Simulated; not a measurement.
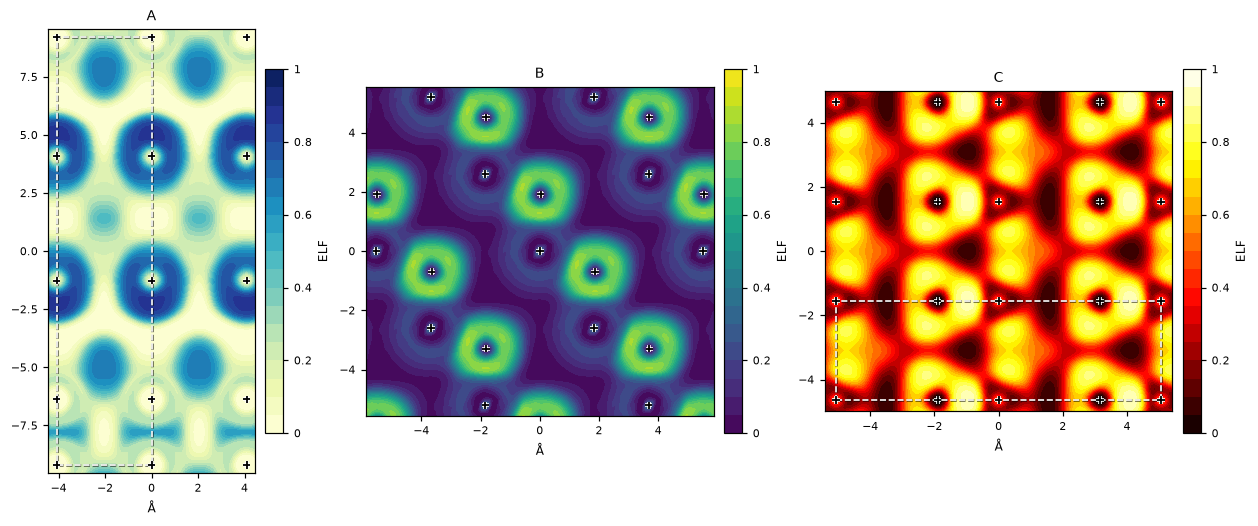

The electron localisation function of 3 systems, each on a plane through atoms (crosses mark nuclei in the plane).

Theory: DFT PBE, scalar-relativistic, plane waves, PAW.

System 1: InSe, the (010) plane of the conventional cell. Space group P6₃/mmc.

```
In Se
1.0
     4.08963    0.00000    0.00000
    -2.04481    3.54172    0.00000
     0.00000    0.00000   18.40302
In Se
4 4
Cartesian
  0.0000 2.3612 3.1880
  2.0448 1.1806 12.3895
  0.0000 2.3612 6.0136
  2.0448 1.1806 15.2151
  0.0000 2.3612 11.1186
  2.0448 1.1806 1.9170
  0.0000 2.3612 16.4860
  2.0448 1.1806 7.2845
```

System 2: SiC, the (11̄0) plane of the conventional cell. Space group P6₃mc; a cell that goes back to a database of computed crystals (as listed there, or changed since), not necessarily the ambient phase.

System 3: GaN, the (11̄0) plane of the calculation cell. Space group Cm; a cell that goes back to a database of computed crystals (as listed there, or changed since), not necessarily the ambient phase; not relaxed (largest force 0.6 eV/Å); computed pressure about 5 GPa in this cell.

```
CELL_PARAMETERS angstrom
0.00000 -2.25350 -2.25350
-2.25350 0.00000 -2.25350
2.25350 2.25350 -4.50700
ATOMIC_POSITIONS crystal
Ga 0.50118 0.50118 0.49882
Ga 0.00118 0.00118 0.99882
N 0.36912 0.36912 0.88088
N 0.86912 0.86912 0.38088
```

### Which map belongs to which system?

Panel A is system 1, InSe: the plane holds In and Se. In–In (2.83 Å): the ELF reaches about 0.55 near the midpoint. Panel B is system 3, GaN: the plane holds Ga and N. Ga–N (1.92 Å): the ELF peaks at about 0.85 in the valence shell of N, 0.6 Å from its nucleus, and is about 0.50 at the midpoint. Panel C is system 2, SiC: the plane holds Si and C. Si–C (1.90 Å): the ELF peaks at about 0.95 between the atoms (a covalent bond).

Wall times: PBE single point (2 runs, 4 to 8 atoms), 3.1 to 12 s each on 2 threads of Intel Xeon 6975P-C (Granite Rapids); PBE cell relaxation (8 atoms), 2.2 min on 2 threads of AMD EPYC 7R43 (Zen 3). Launch command of the longest: `dft run input.yaml --threads 2 --pin off --max-ram 6144MiB --backend cpu --events-out ev --progress --plain --runs-dir out`. Each time covers all that its run computed. The hosts were shared, so the times are rough. The program was a development build.
